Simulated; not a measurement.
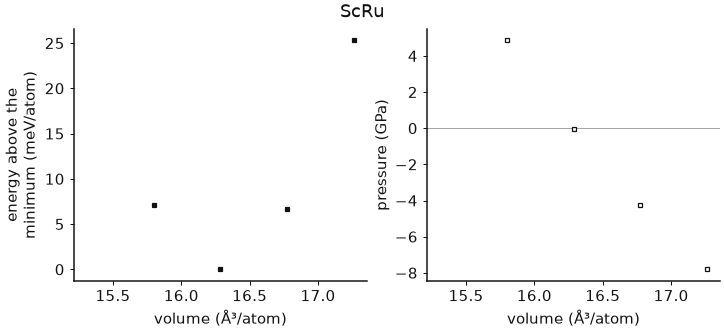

The figure shows the energy above the minimum and pressure against volume for ScRu, space group Pm-3m (No. 221).

Cell as given: a = 3.194 Å, b = 3.194 Å, c = 3.194 Å, α = 90.00°, β = 90.00°, γ = 90.00°; 2 atoms.

Method: third-order Birch-Murnaghan fit to density functional energies at scaled volumes of the given relaxed cell, shape and atoms relaxed at each volume (as far as symmetry leaves them free); energies count from the fitted minimum; plane waves with PAW datasets, Γ-centred k mesh. Level: r2SCAN, no spin polarisation.

wave cutoff 500 eV; k mesh 14×14×14; occupations Gaussian; smearing width 0.1 eV.

The point at volume 15.309 Å³/atom is left out of the plot. What does the calculation give there?

```tsv
volume (Å³/atom)	energy above the minimum (meV/atom)	pressure (GPa)
15.309	30.2	10.56
```

Wall times with 2 atoms in the input, where recorded: r2SCAN single point (4 runs), 8.7 to 9.3 s each; r2SCAN cell relaxation, 39 s. They ran on one thread (processor not recorded). Each time covers all that its run computed. The program was a development build.
